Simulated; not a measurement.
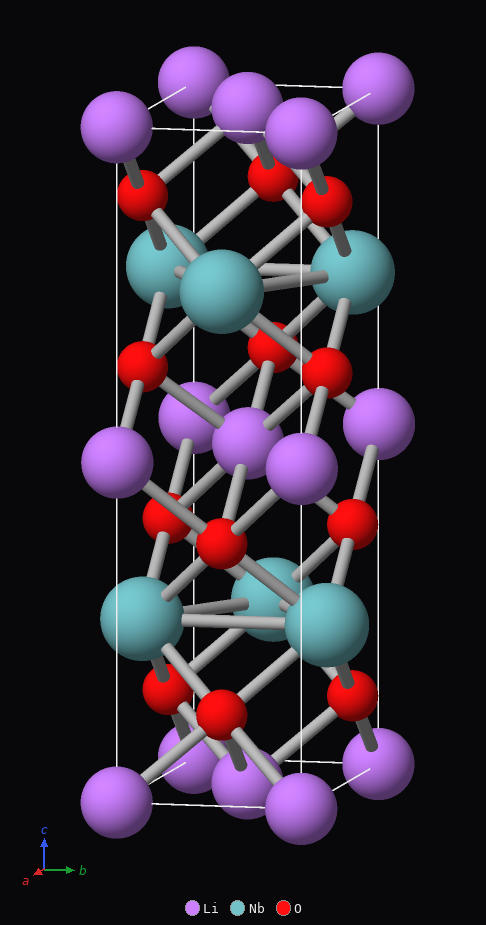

The image is a ball-and-stick drawing of a crystal, viewed slightly off an axis. The box is the conventional unit cell; atoms on or close to its faces, edges and corners are drawn wherever they repeat.

The lattice constants are a = 5.029 Å, b = 2.903 Å, c = 10.435 Å, α = 90.00°, β = 90.00°, γ = 90.00°.

The composition is LiNbO2.

Which Bravais lattice does it have?

Base-centred monoclinic.

Name the space group.

Cm (No. 8).

What are the neighbours of Li?

Six O in an octahedral arrangement at about 2.1 to 2.2 Å.

In how many dimensions do the bonds extend?

With all bonds counted the structure is a three-dimensional framework. Leaving out the bonds to Li, what remains is NbO2 layers parallel to (001).

The initial geometry was a structure as deposited in the Crystallography Open Database. The cell was then strained or its atoms displaced on purpose. The program was used for an electronic-structure calculation on it.

The r2SCAN single point behind this (8 atoms in its input) took 20 s of wall time on 2 threads of Intel Xeon 6975P-C (Granite Rapids), with a peak memory of 0.83 GiB. The host was shared, and the program was a development build.
